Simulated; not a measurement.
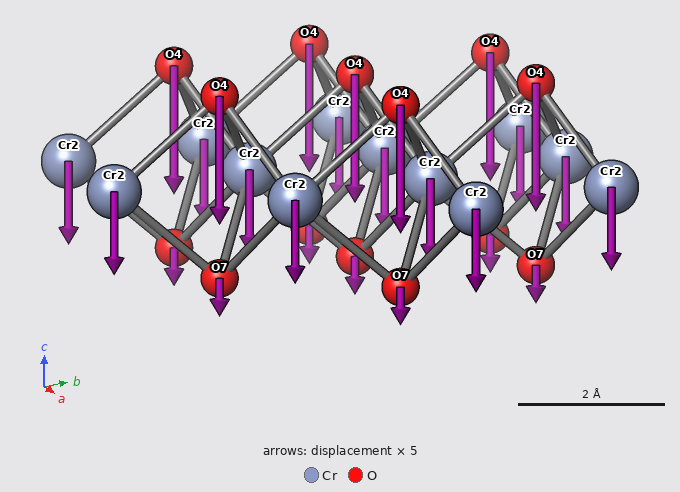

This is a relaxation of a crystal of CrO2 (a generated structure, set up in P-6m2) (coarse preliminary run). The starting structure is drawn; purple arrows show the displacements (the part carried along by the change of the cell is left out), magnified 5 times.

The picture is a ball-and-stick view of the atoms within 4.2 Å of the atom that moves most (axes of the 3 × 2 repeat of the cell, outlined in the plane, without the vacuum), seen slightly off an axis.

Case: S → O, W → Cr on all its sites, cell and atoms relaxed.

Level of theory: DFT r2SCAN, scalar-relativistic, plane waves, PAW. Set-up: plane-wave cutoff 500 eV; k-point mesh 12 × 12 × 1; occupations gaussian; smearing width 0.1 eV; no spin polarisation; cell and atoms relaxed; force threshold 0.05 eV/Å; at most 60 steps.

Describe the change and its energy.

Over 3 accepted moves (4 points after the start) the energy falls by 158 meV per atom. The largest force component goes from 3.5 to 0.023 eV/Å. The SCF was repeated once at an unchanged geometry on a basis and grid sized afresh for the cell, which shifted the energy by 0.2 meV per atom at most. The largest moves relative to the cell and the layer's centre, 0.36 Å, are those of O4 and O8. O4 goes along the normal (−c). By element the largest moves are O 0.36 Å, Cr 0.23 Å. In the plane the drawn cell goes a 7.776 → 7.796 Å (+0.3 %), b 5.184 → 5.197 Å (+0.3 %). Some distances before and after: Cr2–O4 1.963 → 1.887 Å, Cr2–Cr2 2.592 → 2.599 Å. Bond angles that change, for instance: O4–Cr2–O7 80.7° → 74.7°, Cr2–O7–Cr2 82.6° → 87.0°, O4–Cr2–O4 82.6° → 87.0°. The space group stays P-6m2 (No. 187). The run took 2.7 min on 2 threads of Intel(R) Xeon(R) Processor @ 2.50GHz (Skylake/Cascade Lake), on a shared host, peak memory 0.72 GiB.

Limits of the set-up: without a dispersion correction the spacing of layers or molecules that only dispersion holds together is unreliable.
